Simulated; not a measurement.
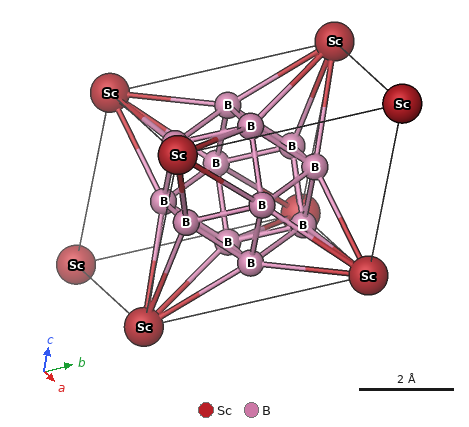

View slightly off an axis, drawn as a ball-and-stick model. The lines enclose the simulation cell; boundary atoms appear with their images.

```yaml
crystal:
  lattice:
    - [0.00000, 3.68870, 3.68870]
    - [3.68870, 0.00000, 3.68870]
    - [3.68870, 3.68870, 0.00000]
  atoms:
    - { symbol: Sc, position: [0.00000, 0.00000, 0.00000] }
    - { symbol: B, position: [0.83700, 0.50000, 0.50000] }
    - { symbol: B, position: [0.83700, 0.50000, 0.16300] }
    - { symbol: B, position: [0.50000, 0.83700, 0.16300] }
    - { symbol: B, position: [0.50000, 0.83700, 0.50000] }
    - { symbol: B, position: [0.16300, 0.50000, 0.50000] }
    - { symbol: B, position: [0.50000, 0.16300, 0.50000] }
    - { symbol: B, position: [0.50000, 0.16300, 0.83700] }
    - { symbol: B, position: [0.16300, 0.50000, 0.83700] }
    - { symbol: B, position: [0.16300, 0.83700, 0.50000] }
    - { symbol: B, position: [0.50000, 0.50000, 0.83700] }
    - { symbol: B, position: [0.50000, 0.50000, 0.16300] }
    - { symbol: B, position: [0.83700, 0.16300, 0.50000] }
```

All computed values are from DFT, PAW plane waves, r2SCAN. Settings: a 500 eV plane-wave basis, k-grid 6×6×6, Gaussian smearing of 0.032 eV, no spin polarisation.

### What net charge does each kind of atom have (Bader)?

Sc +1.77 e; B -0.15 e.

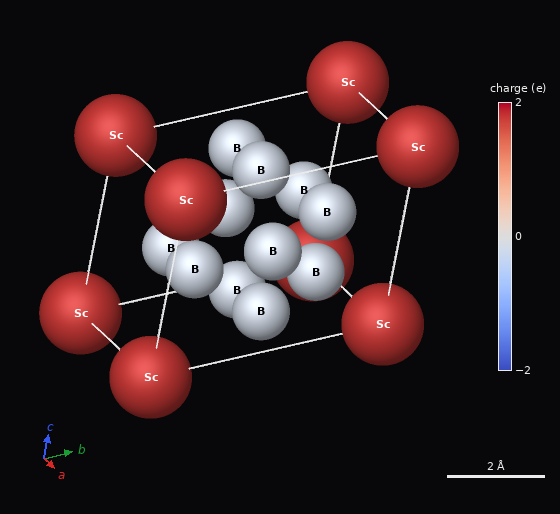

The atoms coloured by those charges.

Shown is a structure as deposited in the Crystallography Open Database, scaled to 99.0 % of the listed volume, as it stood before any relaxation. The program was used for an electronic-structure calculation on it.

The run behind this (13 atoms in its input) needed 82 s on one thread (processor not recorded). The program was a development build.
